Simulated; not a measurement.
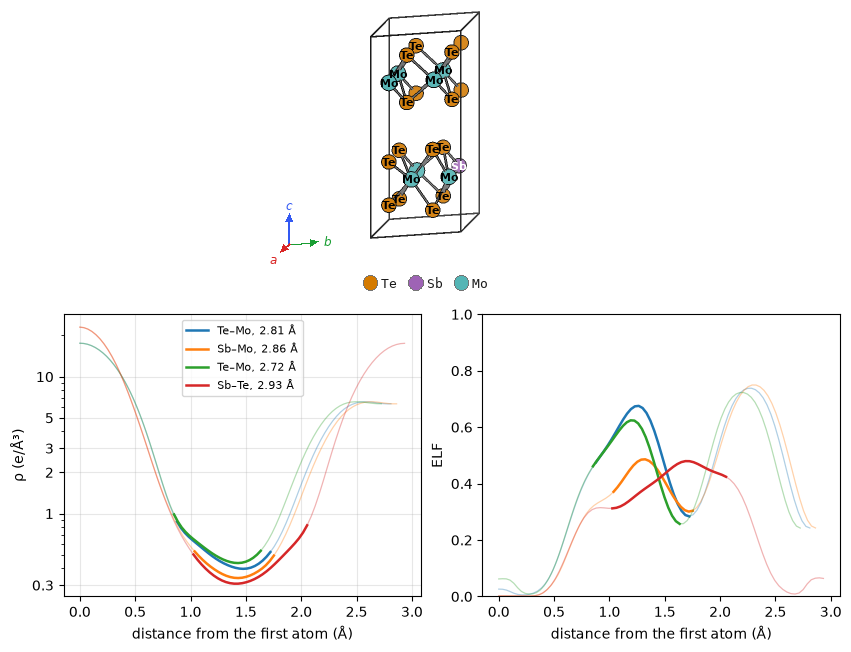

*SbTe16Mo7 (cell with a defect). Valence pseudo-density and ELF along straight lines between neighbouring atoms. Thin, pale parts lie inside the atomic spheres. The structure is drawn too.*

The SCF solution may not be the lowest one; the program warned that a starting moment wasn't kept; spin-polarised, but the moments vanished.

These are results of DFT PBE, scalar-relativistic, plane waves, PAW, not measurements.

The density is the valence pseudo-density of a PAW calculation; it isn't the true density close to the nuclei.

What can be read from the curves?

Answer. Te–Mo (2.81 Å): ρ at the midpoint is about 0.4 e/Å³; the ELF peaks at about 0.70 between the atoms.
Sb–Mo (2.86 Å): ρ is about 0.34 e/Å³ halfway; the ELF is about 0.45 at the midpoint.
Te–Mo (2.72 Å): ρ is about 0.44 e/Å³ halfway; the ELF is about 0.55 at the midpoint.
Sb–Te (2.93 Å): the density is about 0.31 e/Å³ at the midpoint; the ELF is about 0.40 at the midpoint.

Run time: the PBE relaxation behind this (24 atoms in its input) took 30 min on 4 threads of Arm Neoverse V2, with a peak memory of 3.8 GiB. The host was shared with other jobs. The program was a development build.
